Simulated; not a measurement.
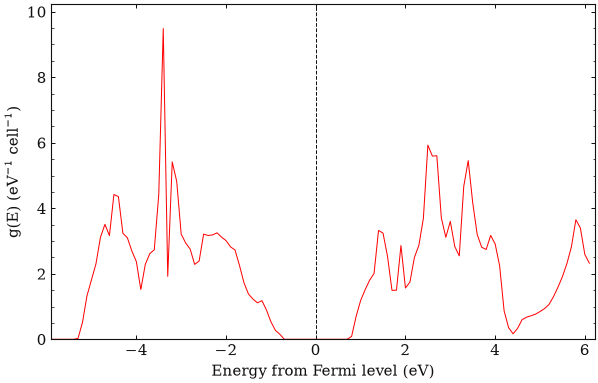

Density of states. Energies are counted from the Fermi level.

Calculation on CdI2-type ZrSe₂, space group P-3m1 (No. 164), 3 atoms in the cell; a = 3.798 Å, c = 6.192 Å (hexagonal axes).

Method: PBEsol, Zr d U = 6 eV, all-electron LAPW, no spin polarisation, no spin-orbit coupling, 8×8×5 k mesh in the self-consistent step, Fermi-Dirac smearing of 0.05 eV.

Q: Is there a gap at the Fermi level, and how wide?

A: There is a gap; over the k points computed it is 1.53 eV.

Q: Where is the tallest peak of the filled states in the window?

A: Within the window shown, the tallest peak of the filled states lies 2.7 eV under the valence-band top, at about 9.5 states per eV and cell.

The density of states comes from the program's own step for it, whose mesh and broadening can differ from those of the self-consistent step. U is the effective U less J, on atomic orbitals that reach past the spheres. An odd mesh through Γ misses points on the zone boundary, where band edges often lie. Spin-orbit coupling is left out, which matters for Se. The cell is at 4 GPa in this functional.

Run time: the run behind this (3 atoms in its input) needed 16 s of wall time on 2 threads of Arm Neoverse V2. The command was `dft run input.yaml --threads 2 --pin off --max-ram 8192MiB --backend cpu --events-out ev --progress --plain --runs-dir out`. The host was shared with other jobs. The program was a development build.
